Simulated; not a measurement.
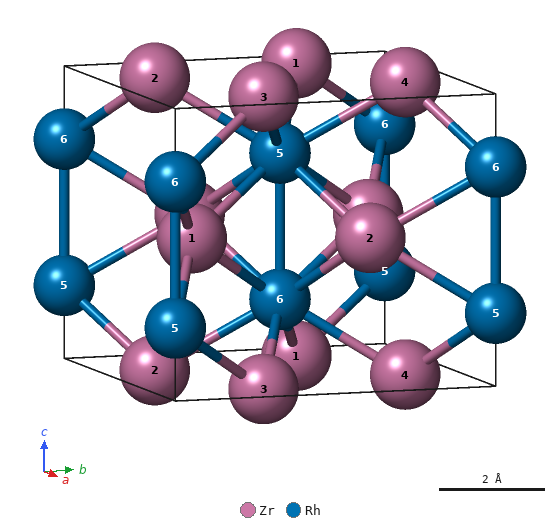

Reference structure: crystalline Zr2Rh (set up in I4/mcm). Style: ball-and-stick. Shown: the conventional cell (2 times the calculation's cell), slightly off an axis. Lengths and directions refer to the drawn axes.

Level of theory: DFT r2SCAN, scalar-relativistic, plane waves, PAW. Settings: plane-wave cutoff 500 eV; k-point mesh 8 × 8 × 8; occupations gaussian; smearing width 0.1 eV; no spin polarisation.

The variant: The volume is changed by −9.0 %. The cell's shape and the atoms are relaxed at that volume.

Input
```yaml
crystal:
  lattice:
    - [-3.1633631692, 3.1633631692, 2.7079345344]
    - [3.1633631692, -3.1633631692, 2.7079345344]
    - [3.1633631692, 3.1633631692, -2.7079345344]
  atoms:
    - { symbol: Zr, position: [0.6619885283, 0.1619885283, 0.8239770566] }
    - { symbol: Zr, position: [0.1619885283, 0.3380114717, 0.5] }
    - { symbol: Zr, position: [0.3380114717, 0.8380114717, 0.1760229434] }
    - { symbol: Zr, position: [0.8380114717, 0.6619885283, 0.5] }
    - { symbol: Rh, position: [0.25, 0.25, 0.0] }
    - { symbol: Rh, position: [0.75, 0.75, 0.0] }
basis:
  ecutwfc: 500
kpoints:
  mp_grid: { grid: [8, 8, 8] }
hamiltonian:
  xc: r2scan
scf:
  occupations: { method: gaussian, width: 0.1 }
output:
  forces: true
  stress: true
  eigenvalues: true
relax:
  adjacent_minimum: "off"
  f_tol: 0.01
  max_steps: 30
  cell: { stress_tol: 0.1, fix: [volume] }
```

Launched with:
```bash
dft run input.yaml --threads 1 --pin off --max-ram 2560MiB --backend cpu --events-out ev --progress --plain --runs-dir out
```

What is the effect?

Answer. Energy change: +72.5 meV per atom. Pressure: 0.0 GPa before, 14.3 GPa after. Both are metals. The drawn cell changes as follows: a = b 6.493 → 6.336 Å (−2.4 %), c 5.651 → 5.400 Å (−4.4 %); the volume changes by −9.0 %. The largest moves relative to the cell, 0.058 Å, are those of Zr1, Zr2, Zr3 and Zr4. Zr4 goes along [−1 1 0]. Rh stays in place. Among the bonded contacts that change: Zr–Zr 3.063 → 2.874 Å, Rh–Rh 2.825 → 2.700 Å, Zr–Zr 3.212 → 3.142 Å, Rh–Zr 2.802 → 2.736 Å. The space group stays I4/mcm (No. 140).

The changed structure in the same view:

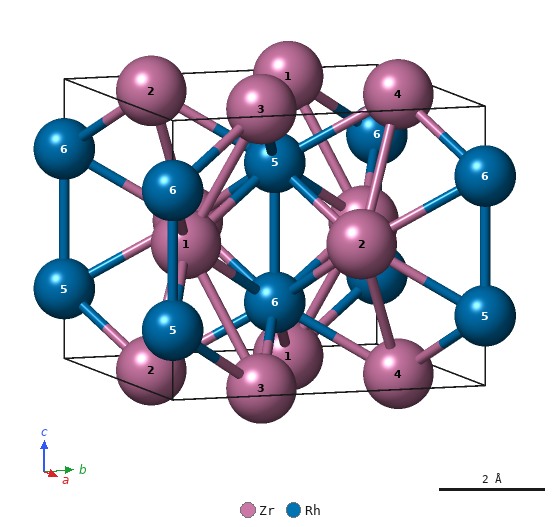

Wall time of the runs with 6 atoms in the input: r2SCAN fixed-volume relaxation, 2.8 min; r2SCAN cell relaxation, 3.8 min. They ran on one thread of Arm Neoverse V2. Each time covers all that its run computed. The hosts were shared with other jobs. The program was a development build.
